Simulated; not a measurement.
```
Se Cu
1.0
     0.00000    0.00000    3.74470
     5.02520    0.00000    0.00000
     0.00000    6.19410    0.00000
Se Cu
4 2
Direct
  0.49546 0.67369 0.11640
  0.50472 0.31097 0.88796
  0.99792 0.18821 0.38240
  0.99774 0.81434 0.61946
  0.50070 0.50897 0.50294
  0.99876 0.00239 0.00451
```

Space group P1; changed on purpose from its base cell (atoms moved at random by about 0.05 A); not relaxed (largest force 0.8 eV/Å); computed pressure about 2 GPa in this cell.

The calculation used an electronic-structure code, Kohn-Sham DFT of a periodic cell, PBE, built-in PAW.

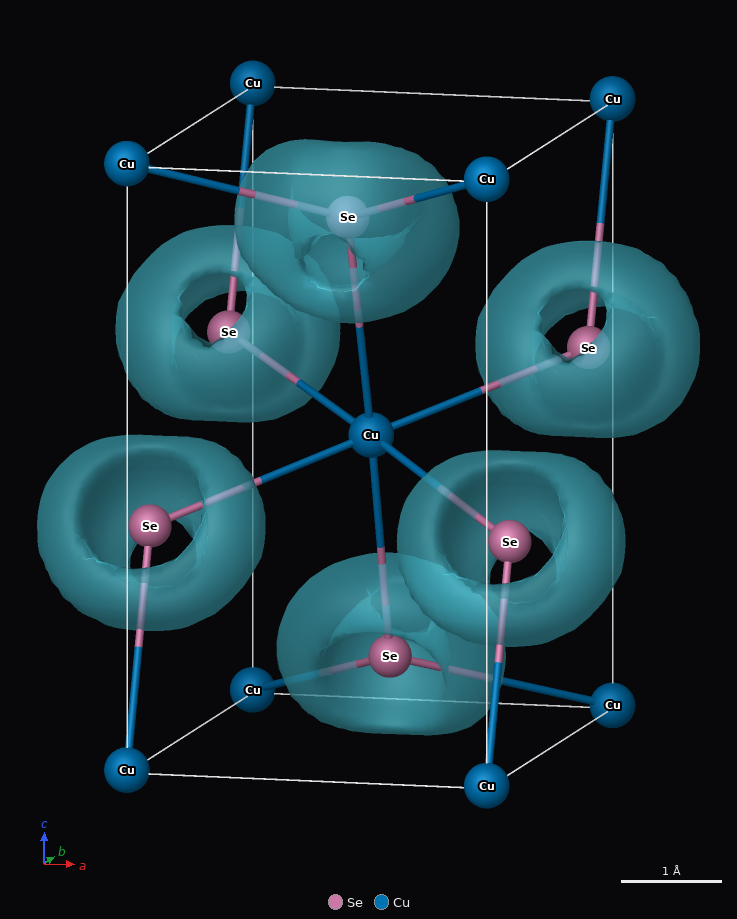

CuSe₂. Isosurface of the electron localisation function at 0.75 (cyan), seen slightly off an axis. Core shells and regions of very low density are left out. Sticks mark near contacts.

Core electrons are frozen (PAW), and the valence fields are smoothed inside the atomic spheres.

### Identify the bonds, lone pairs and shells in this picture.

At this value the surface marks out four regions wrapped around Se (the valence shell of each), counted in one cell of 6 atoms. Regions shared between cells count once.

Values along some short contacts:
Se–Se (2.31 Å): the ELF peaks at about 0.70 between the atoms. Cu–Se (2.52 Å): the ELF is about 0.50 at the midpoint.

### Does the calculation give a band gap?

It has no gap at the Fermi level in this calculation; for some compounds with open d or f shells that is a failure of the functional, or of the magnetic order tried, and not a property.

Time and hardware: the PBE single point behind this (6 atoms in its input) needed 63 s on 2 threads of Arm Neoverse V1, with a peak memory of 0.75 GiB. Launch command: `dft run input.yaml --threads 2 --pin off --max-ram 5120MiB --backend cpu --events-out ev --progress --plain --runs-dir out`. The host was shared with other jobs. The program was a development build.
